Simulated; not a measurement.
Run report: WN₂, geometry relaxation (part 1 of 3)

WN₂ (slab, 15 atoms in the cell), computed with DFT PBEsol, scalar-relativistic, plane waves, PAW, no spin polarisation.

The structure derives from an entry of the Crystallography Open Database. It belongs to a series of runs on one base structure; here: (0 1 2) slab, atoms relaxed. Figures and captions count atoms from 1; the log counts them from 0 in places.

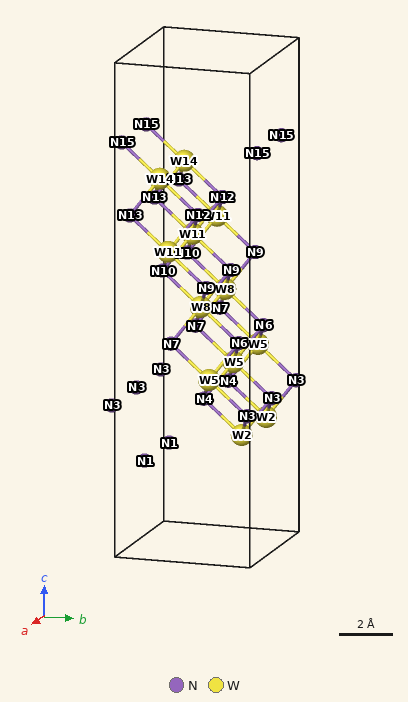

**Figure 1.** The structure as given in the input (ball-and-stick view of the 2 × 1 repeat of the cell, with the vacuum cut short, seen slightly off an axis; atoms are numbered from 1 in the order of the input). An atom can appear more than once, as a periodic image.

### Input file
```yaml
crystal:
  lattice:
    - [2.9919865448, 0.0, 0.0]
    - [0.0, 5.4371901715, 0.0]
    - [0.0, 0.0, 27.444471986]
  atoms:
    - { symbol: "N", position: [0.5, 0.130376822, 0.273279078] }
    - { symbol: W, position: [0.5, 0.8485949956, 0.320955689] }
    - { symbol: "N", position: [0.0, 0.9789718175, 0.3628012335] }
    - { symbol: "N", position: [0.5, 0.5668131692, 0.3686323] }
    - { symbol: W, position: [0.0, 0.6971899911, 0.4104778445] }
    - { symbol: "N", position: [0.5, 0.8275668131, 0.452323389] }
    - { symbol: "N", position: [0.0, 0.4154081647, 0.4581544555] }
    - { symbol: W, position: [0.5, 0.5457849867, 0.5] }
    - { symbol: "N", position: [0.0, 0.6761618087, 0.5418455445] }
    - { symbol: "N", position: [0.5, 0.2640031603, 0.547676611] }
    - { symbol: W, position: [0.0, 0.3943799823, 0.5895221555] }
    - { symbol: "N", position: [0.5, 0.5247568042, 0.6313677] }
    - { symbol: "N", position: [0.0, 0.1125981559, 0.6371987665] }
    - { symbol: W, position: [0.5, 0.2429749778, 0.679044311] }
    - { symbol: "N", position: [0.5, 0.9611931514, 0.726720922] }
basis:
  ecutwfc: 420
kpoints:
  mp_grid: { grid: [12, 7, 1] }
hamiltonian:
  xc: pbesol
scf:
  occupations: { method: gaussian, width: 0.05 }
output:
  forces: true
  eigenvalues: true
  write_density: true
  write_potential: true
  elf: true
  volumetric_format: npy
relax:
  adjacent_minimum: "off"
  f_tol: 0.02
  max_steps: 60
efield:
  axis: 3
  dipole_correction: true
  ramp_width: 0.04
```

Hardware: 4 threads of Arm Neoverse V1, 24 GiB of memory available, shared host.

Run as:
```bash
dft run input.yaml --threads 4 --pin off --max-ram 9216MiB --backend cpu --events-out ev --progress --plain --runs-dir out
```

### What the program printed
```
Engine: dft, aarch64-unknown-linux-gnu
Pseudopotentials: kind: paw
Pseudopotential: N, paw, valence charge 5, recommended cutoff 420 eV (normal), N.paw
Pseudopotential: W, paw, valence charge 14, recommended cutoff 420 eV (normal), W.paw
Functional definition: PBEsol
  exchange = pbesol_x
  correlation = pbesol_c
Crystal: 15 atoms, lattice volume = 446.467 Å³
Basis set: ecut = 420 eV, 8645 PW (Γ), exchange–correlation on 40×80×384 points (8 copies of the dense FFT grid, shifted against one another)
Bands: 75, of which v1, the nominal top of the filled ones, is band 60 counted from 1 (59 counted from 0)
Symmetry: 2 space group operations
k-points: 28 of 84 (time reversal used)
Non-local potential: N, projectors of the file, l = 0: 2, l = 1: 2, l = 2: 1
Non-local potential: W, projectors of the file, l = 0: 3, l = 1: 2, l = 2: 2, l = 3: 1
PAW form: soft (Blöchl's): semilocal exchange-correlation on the pseudo side does not see the compensation charge
PAW frozen core: N, regenerated for the run's functional, and the local potential with it (the file was generated under x = pbe(κ = 0.804, μ = 0.2195149727645171), c = pbe(β = 0.06672455060314922))
PAW frozen core: W, regenerated for the run's functional, and the local potential with it (the file was generated under x = pbe(κ = 0.804, μ = 0.2195149727645171), c = pbe(β = 0.06672455060314922))
PAW one-centre angular grid: N, 110 points (default); XC on 64 Gauss nodes
PAW one-centre angular grid: W, 590 points (default); XC on 64 Gauss nodes
Initial density: superposition of atomic densities (neutral atoms: chi_scale 0, normalization atom), corrected by the library's trained network
Initial wavefunctions: pseudopotential atomic-orbital guess
Functional: x = pbesol(κ = 0.804, μ = 0.12345679012345678), c = pbesol(β = 0.046)
SCF iter   1: F=—  HF=-55057.063359 eV  |F-HF|=—  |Δ(HF+E_count)|=         —  Δρ=1.80e-2  dr2=1.84e0  ethr=1.77e-3  p=0.000 e·Å  D=9.38e-15 V/Å  ΔV_dip=-0.00 eV  dr2_dipole=2.88e-9  V_vac-E_F(+/−)=6.73/6.73 eV  ⟨swp⟩=7.9  Hψ=10039  notcnv=0  defer=11
efield: sawtooth ramp at fractional position 0.9800 (placed from the atoms, in the widest stretch of the axis that holds none; the zero of the levels goes with the place), width 0.0400; the density the first Hamiltonian is built on has a dipole p = 0.000 e·Å; the dipole correction subtracts the counter field D = 9.38e-15 V/Å, which shifts the + side's vacuum level by -0.00 eV against the − side's; the planar-averaged density in the ramp window peaks in size at 1.5e-5 e/Å³
preconditioner: auto → LDOS  [metal: Δε(μ)=0.010 eV  Ē_g=7.855 eV  σ=0.050 eV  W_gap=0.12  n_scr=62 (ndim 8)  ℏωp=15.7 eV  f_vac=0.507  D(μ)=6.20/eV (n_scr^D=30)  β→1.0]
SCF iter   2: F=—  HF=-55057.305876 eV  |F-HF|=—  |Δ(HF+E_count)|=   2.43e-1  Δρ=2.34e-2  dr2=3.04e0  ethr=1.53e-3  p=0.000 e·Å  D=8.56e-6 V/Å  ΔV_dip=-0.00 eV  dr2_dipole=5.25e-5  V_vac-E_F(+/−)=6.81/6.81 eV  ⟨swp⟩=2.6  Hψ=3774  notcnv=0  defer=228
SCF iter   3: F=—  HF=-55056.820066 eV  |F-HF|=—  |Δ(HF+E_count)|=   4.86e-1  Δρ=6.11e-3  dr2=1.93e-1  ethr=1.53e-3  p=-0.000 e·Å  D=-1.17e-6 V/Å  ΔV_dip=0.00 eV  dr2_dipole=2.70e-6  V_vac-E_F(+/−)=6.82/6.82 eV  ⟨swp⟩=2.0  Hψ=3135  notcnv=0  defer=228
SCF iter   4: F=—  HF=-55056.800863 eV  |F-HF|=—  |Δ(HF+E_count)|=   1.92e-2  Δρ=2.34e-3  dr2=3.27e-2  ethr=1.61e-4  p=-0.000 e·Å  D=-1.35e-5 V/Å  ΔV_dip=0.00 eV  dr2_dipole=6.72e-7  V_vac-E_F(+/−)=6.85/6.85 eV  ⟨swp⟩=2.0  Hψ=3386  notcnv=0  defer=225
SCF iter   5: F=—  HF=-55056.799280 eV  |F-HF|=—  |Δ(HF+E_count)|=   1.58e-3  Δρ=1.32e-3  dr2=1.03e-2  ethr=2.72e-5  p=-0.000 e·Å  D=-2.72e-6 V/Å  ΔV_dip=0.00 eV  dr2_dipole=2.22e-6  V_vac-E_F(+/−)=6.85/6.85 eV  ⟨swp⟩=2.0  Hψ=3073  notcnv=0  defer=225
SCF iter   6: F=—  HF=-55056.798741 eV  |F-HF|=—  |Δ(HF+E_count)|=   5.40e-4  Δρ=4.43e-4  dr2=7.74e-4  ethr=8.57e-6  p=-0.000 e·Å  D=-3.28e-6 V/Å  ΔV_dip=0.00 eV  dr2_dipole=1.76e-7  V_vac-E_F(+/−)=6.85/6.85 eV  ⟨swp⟩=2.2  Hψ=2932  notcnv=0  defer=225
SCF iter   7: F=—  HF=-55056.798922 eV  |F-HF|=—  |Δ(HF+E_count)|=   1.81e-4  Δρ=1.36e-4  dr2=6.34e-5  ethr=6.45e-7  p=-0.000 e·Å  D=-1.69e-6 V/Å  ΔV_dip=0.00 eV  dr2_dipole=3.55e-7  V_vac-E_F(+/−)=6.85/6.85 eV  ⟨swp⟩=2.6  Hψ=3141  notcnv=0  defer=225
SCF iter   8: F=—  HF=-55056.798976 eV  |F-HF|=—  |Δ(HF+E_count)|=   5.44e-5  Δρ=5.99e-5  dr2=1.36e-5  ethr=5.29e-8  p=-0.000 e·Å  D=-1.05e-6 V/Å  ΔV_dip=0.00 eV  dr2_dipole=1.06e-8  V_vac-E_F(+/−)=6.85/6.85 eV  ⟨swp⟩=2.0  Hψ=2933  notcnv=0  defer=225
SCF iter   9: F=-55056.798992 eV  HF=-55056.798992 eV  |F-HF|=6.59e-7  |Δ(HF+E_count)|=   1.56e-5  Δρ=3.19e-5  dr2=4.78e-6  ethr=8.33e-9  p=0.000 e·Å  D=1.07e-7 V/Å  ΔV_dip=-0.00 eV  dr2_dipole=9.40e-8  V_vac-E_F(+/−)=6.85/6.85 eV  ⟨swp⟩=22.0  Hψ=22536  notcnv=0
SCF 1 converged in 9 iterations: F = -55056.798992 eV  dr2 = 4.78e-6
  Residual-converged pass: ⟨swp⟩=1.0  Hψ=2213  notcnv=0  max |occ|·‖R‖ = 7.1e-9 eV (tolerance 1.0e-8 eV)  dr2=4.78e-6  dr2_onsite=7.97e-8  max |Δocc| = 7.5e-11
  greatest PAW one-centre occupation: 1.000 electrons in one spin orbital (limit 2), on the W atom at site 7 (counted from 0), in its partial waves of l = 0
relax step   1: F+E_penalty+E_count = -55056.79899245 eV  Δ(F+E_penalty+E_count) = +0.000e0 eV  max|allowed force component| = 6.551e0 eV/Å  Δτ_max = 0.0000 Å  (9 SCF iters, dr2 threshold 1.00e-5 eV, accepted)
Initial density: handed on by an earlier stage of this run
Initial wavefunctions: those handed on with the density
SCF iter   1: F=—  HF=-55060.797390 eV  |F-HF|=—  |Δ(HF+E_count)|=         —  Δρ=2.95e-2  dr2=6.43e0  ethr=3.10e-3  p=0.000 e·Å  D=1.07e-7 V/Å  ΔV_dip=-0.00 eV  dr2_dipole=1.46e-8  V_vac-E_F(+/−)=7.18/7.18 eV  ⟨swp⟩=6.0  Hψ=6620  notcnv=0  defer=103
efield: sawtooth ramp at fractional position 0.9800 (handed on by an earlier solve), width 0.0400; the density the first Hamiltonian is built on has a dipole p = 0.000 e·Å; the dipole correction subtracts the counter field D = 1.07e-7 V/Å, which shifts the + side's vacuum level by -0.00 eV against the − side's; the planar-averaged density in the ramp window peaks in size at 2.0e-6 e/Å³
preconditioner: auto → Resta (q_TF=auto, 2.192 Å⁻¹)  ε∞=4.5  [insulator: Δε(μ)=0.705 eV  Ē_g=8.367 eV  σ=0.050 eV  W_gap=1.00  n_scr=62 (ndim 8)  ℏωp=15.7 eV  f_vac=0.517  D(μ)=0.00/eV (n_scr^D=0)  ε∞_Penn≈4.5  vacuum switching on, ρ_ref=5.1e-3 e/Å³]
SCF iter   2: F=—  HF=-55062.328674 eV  |F-HF|=—  |Δ(HF+E_count)|=    1.53e0  Δρ=5.74e-2  dr2=7.32e1  ethr=3.10e-3  p=-0.000 e·Å  D=-4.78e-6 V/Å  ΔV_dip=0.00 eV  dr2_dipole=3.49e-6  V_vac-E_F(+/−)=7.68/7.68 eV  ⟨swp⟩=3.0  Hψ=3593  notcnv=0  defer=258  recentre
preconditioner: auto → LDOS  [metal: Δε(μ)=0.017 eV  Ē_g=8.274 eV  σ=0.050 eV  W_gap=0.19  n_scr=62 (ndim 8)  ℏωp=15.7 eV  f_vac=0.517  D(μ)=9.37/eV (n_scr^D=42)  β→1.0]
SCF iter   3: F=—  HF=-55060.479513 eV  |F-HF|=—  |Δ(HF+E_count)|=    1.85e0  Δρ=2.14e-2  dr2=3.75e0  ethr=3.10e-3  p=0.000 e·Å  D=5.50e-6 V/Å  ΔV_dip=-0.00 eV  dr2_dipole=1.55e-8  V_vac-E_F(+/−)=7.19/7.19 eV  ⟨swp⟩=2.0  Hψ=3521  notcnv=0  defer=148
SCF iter   4: F=—  HF=-55060.188228 eV  |F-HF|=—  |Δ(HF+E_count)|=   2.91e-1  Δρ=9.73e-3  dr2=6.57e-1  ethr=3.10e-3  p=0.000 e·Å  D=7.33e-6 V/Å  ΔV_dip=-0.00 eV  dr2_dipole=1.31e-6  V_vac-E_F(+/−)=7.21/7.21 eV  ⟨swp⟩=1.8  Hψ=2482  notcnv=0  defer=181
SCF iter   5: F=—  HF=-55060.127213 eV  |F-HF|=—  |Δ(HF+E_count)|=   6.10e-2  Δρ=2.11e-3  dr2=3.59e-2  ethr=5.47e-4  p=-0.000 e·Å  D=-1.88e-6 V/Å  ΔV_dip=0.00 eV  dr2_dipole=1.20e-7  V_vac-E_F(+/−)=7.21/7.21 eV  ⟨swp⟩=2.0  Hψ=2794  notcnv=0  defer=220
SCF iter   6: F=—  HF=-55060.125629 eV  |F-HF|=—  |Δ(HF+E_count)|=   1.58e-3  Δρ=5.73e-4  dr2=3.01e-3  ethr=2.99e-5  p=-0.000 e·Å  D=-1.20e-5 V/Å  ΔV_dip=0.00 eV  dr2_dipole=6.21e-7  V_vac-E_F(+/−)=7.21/7.21 eV  ⟨swp⟩=1.9  Hψ=3047  notcnv=0  defer=224
SCF iter   7: F=—  HF=-55060.125742 eV  |F-HF|=—  |Δ(HF+E_count)|=   1.12e-4  Δρ=3.01e-4  dr2=6.06e-4  ethr=2.51e-6  p=-0.000 e·Å  D=-6.82e-6 V/Å  ΔV_dip=0.00 eV  dr2_dipole=9.71e-8  V_vac-E_F(+/−)=7.20/7.20 eV  ⟨swp⟩=2.1  Hψ=2937  notcnv=0  defer=224
SCF iter   8: F=—  HF=-55060.125741 eV  |F-HF|=—  |Δ(HF+E_count)|=   1.09e-6  Δρ=1.02e-4  dr2=5.09e-5  ethr=8.33e-8  p=0.000 e·Å  D=6.94e-6 V/Å  ΔV_dip=-0.00 eV  dr2_dipole=9.06e-9  V_vac-E_F(+/−)=7.20/7.20 eV  ⟨swp⟩=22.7  Hψ=25774  notcnv=0
SCF iter   9: F=-55060.125726 eV  HF=-55060.125770 eV  |F-HF|=4.46e-5  |Δ(HF+E_count)|=   2.98e-5  Δρ=7.49e-5  dr2=5.86e-5  ethr=4.24e-8  p=-0.000 e·Å  D=-1.17e-5 V/Å  ΔV_dip=0.00 eV  dr2_dipole=1.78e-10  V_vac-E_F(+/−)=7.20/7.20 eV  ⟨swp⟩=16.2  Hψ=24014  notcnv=0
SCF 2 converged in 9 iterations: F = -55060.125726 eV  dr2 = 5.86e-5
relax step   2: F+E_penalty+E_count = -55060.12572581 eV  Δ(F+E_penalty+E_count) = -3.327e0 eV  max|allowed force component| = 3.786e0 eV/Å  Δτ_max = 0.1931 Å  (9 SCF iters, dr2 threshold 1.00e-4 eV, accepted)
[... from here on the SCF iterations and repeated set-up lines of each step are left out, up to the last step ...]
SCF 3 converged in 7 iterations: F = -55061.313492 eV  dr2 = 4.00e-5
relax step   3: F+E_penalty+E_count = -55061.31349178 eV  Δ(F+E_penalty+E_count) = -1.188e0 eV  max|allowed force component| = 1.923e0 eV/Å  Δτ_max = 0.1947 Å  (7 SCF iters, dr2 threshold 1.00e-4 eV, accepted)
SCF 4 converged in 7 iterations: F = -55061.911334 eV  dr2 = 5.70e-5
relax step   4: F+E_penalty+E_count = -55061.91133352 eV  Δ(F+E_penalty+E_count) = -5.978e-1 eV  max|allowed force component| = 9.419e-1 eV/Å  Δτ_max = 0.1947 Å  (7 SCF iters, dr2 threshold 1.00e-4 eV, accepted)
SCF 5 converged in 8 iterations: F = -55062.218604 eV  dr2 = 1.22e-5
relax step   5: F+E_penalty+E_count = -55062.21860433 eV  Δ(F+E_penalty+E_count) = -3.073e-1 eV  max|allowed force component| = 1.246e0 eV/Å  Δτ_max = 0.1991 Å  (8 SCF iters, dr2 threshold 1.00e-4 eV, accepted)
SCF 6 converged in 6 iterations: F = -55062.404207 eV  dr2 = 2.16e-5
relax step   6: F+E_penalty+E_count = -55062.40420662 eV  Δ(F+E_penalty+E_count) = -1.856e-1 eV  max|allowed force component| = 1.072e0 eV/Å  Δτ_max = 0.1931 Å  (6 SCF iters, dr2 threshold 1.00e-4 eV, accepted)
SCF 7 converged in 7 iterations: F = -55062.484091 eV  dr2 = 3.06e-5
relax step   7: F+E_penalty+E_count = -55062.48409051 eV  Δ(F+E_penalty+E_count) = -7.988e-2 eV  max|allowed force component| = 2.190e-1 eV/Å  Δτ_max = 0.1257 Å  (7 SCF iters, dr2 threshold 1.00e-4 eV, accepted)
SCF 8 converged in 9 iterations: F = -55062.502240 eV  dr2 = 3.79e-7
relax step   8: F+E_penalty+E_count = -55062.50224017 eV  Δ(F+E_penalty+E_count) = -1.815e-2 eV  max|allowed force component| = 2.306e-1 eV/Å  Δτ_max = 0.1461 Å  (9 SCF iters, dr2 threshold 3.00e-6 eV, accepted)
SCF 9 converged in 9 iterations: F = -55062.510065 eV  dr2 = 4.90e-7
relax step   9: F+E_penalty+E_count = -55062.51006539 eV  Δ(F+E_penalty+E_count) = -7.825e-3 eV  max|allowed force component| = 2.693e-1 eV/Å  Δτ_max = 0.2000 Å  (9 SCF iters, dr2 threshold 3.32e-6 eV, accepted)
SCF 10 converged in 5 iterations: F = -55062.515810 eV  dr2 = 8.00e-6
relax step  10: F+E_penalty+E_count = -55062.51580978 eV  Δ(F+E_penalty+E_count) = -5.744e-3 eV  max|allowed force component| = 7.955e-2 eV/Å  Δτ_max = 0.0215 Å  (5 SCF iters, dr2 threshold 7.25e-5 eV, accepted)
SCF 11 converged in 8 iterations: F = -55062.517523 eV  dr2 = 1.67e-7
relax step  11: F+E_penalty+E_count = -55062.51752333 eV  Δ(F+E_penalty+E_count) = -1.714e-3 eV  max|allowed force component| = 4.225e-2 eV/Å  Δτ_max = 0.0303 Å  (8 SCF iters, dr2 threshold 5.52e-7 eV, accepted)
SCF 12 converged in 12 iterations: F = -55062.519152 eV  dr2 = 3.57e-10
```

Timing: the PBEsol relaxation behind this (15 atoms in its input) took 9.8 min on 4 threads of Arm Neoverse V1. The machine was shared with other jobs. The program was a development build.
